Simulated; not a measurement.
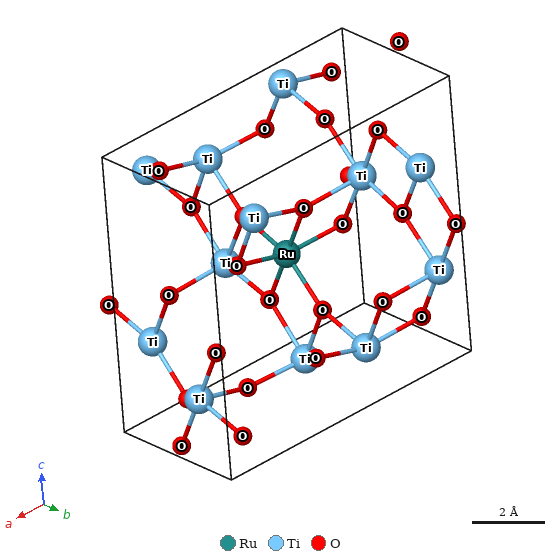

Ball-and-stick model, viewed from a general direction. The wireframe shows the supercell. The host is TiO2, in a cell of 30 sites, and the cell carries a charge of +1.

**Identify the point defect.**

Ruthenium on a titanium site (a substitutional impurity). It is bonded to six O in a distorted octahedral arrangement at about 2.0 Å. Some metal-metal contacts may not be counted.

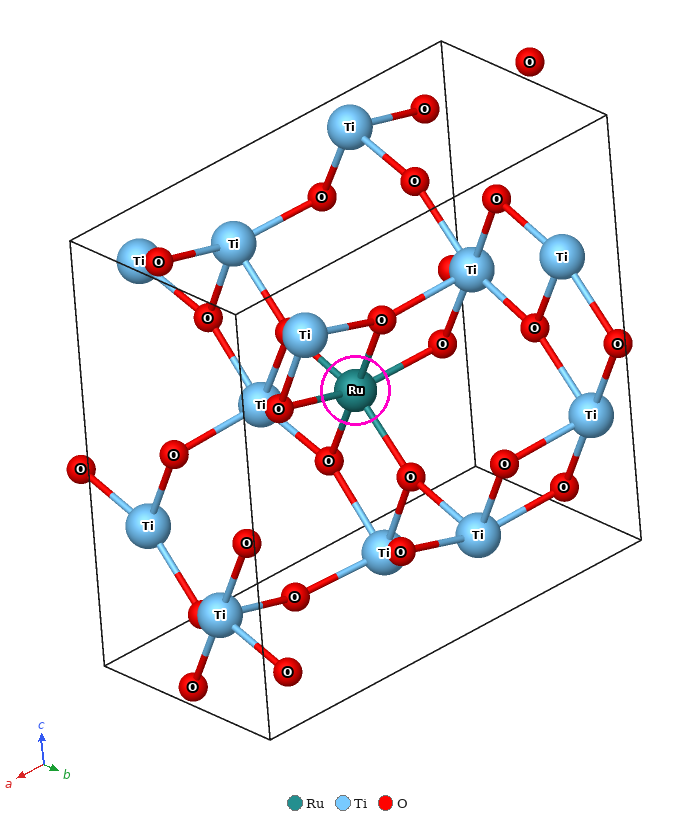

The same cell with a ring at the defect's site.

The atoms were relaxed in the host's cell with the program, DFT PBE+U, scalar-relativistic, plane waves, PAW.

The PBE+U relaxation behind this (30 atoms in its input) took 12 s of wall time on 4 threads of AMD EPYC 9R45 (Zen 5), with a peak memory of 1.5 GiB. The machine was shared, so the time is rough. The program was a development build.
